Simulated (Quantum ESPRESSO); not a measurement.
Geometry relaxation of TiPd (part 3 of 3)

Continued. System: TiPd (P4/mmm, 2 atoms in the cell). Method: Kohn-Sham DFT of a periodic cell, PBEsol, GBRV 1.5 PBEsol, no spin polarisation (Quantum ESPRESSO 7.5); cutoff 612.26 eV, 8×8×8 k-mesh, fermi-dirac of 0.05 eV. The structure derives from an entry of the Crystallography Open Database.

Geometry of the input (Å; fractional positions):
```
3.1800  0.0000  0.0000
0.0000  3.1800  0.0000
0.0000  0.0000  3.1164
Pd 0.0000  0.0000  0.0000
Ti 0.5000  0.5000  0.5000
```

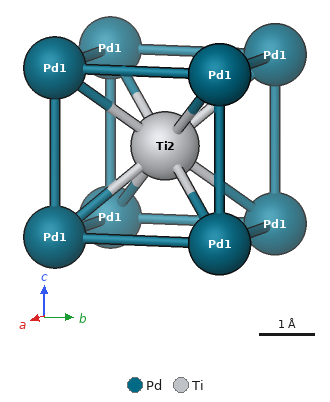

**Figure 1.** The starting structure (ball-and-stick view of the cell of the calculation, seen slightly off an axis; atoms are numbered from 1 in the order of the input). An atom can appear more than once, as a periodic image.

### Remarks

Notes on the run: negative rho.

Cost: the PBEsol relaxation behind this (2 atoms in its input) took 29 s of wall time on 2 MPI ranks of Intel Xeon Platinum 8259CL (Skylake/Cascade Lake). Command: `OMP_NUM_THREADS=1 mpirun -n 2 pw.x -nk 2 -in pw.in > pw.out`. The host was shared with other jobs.
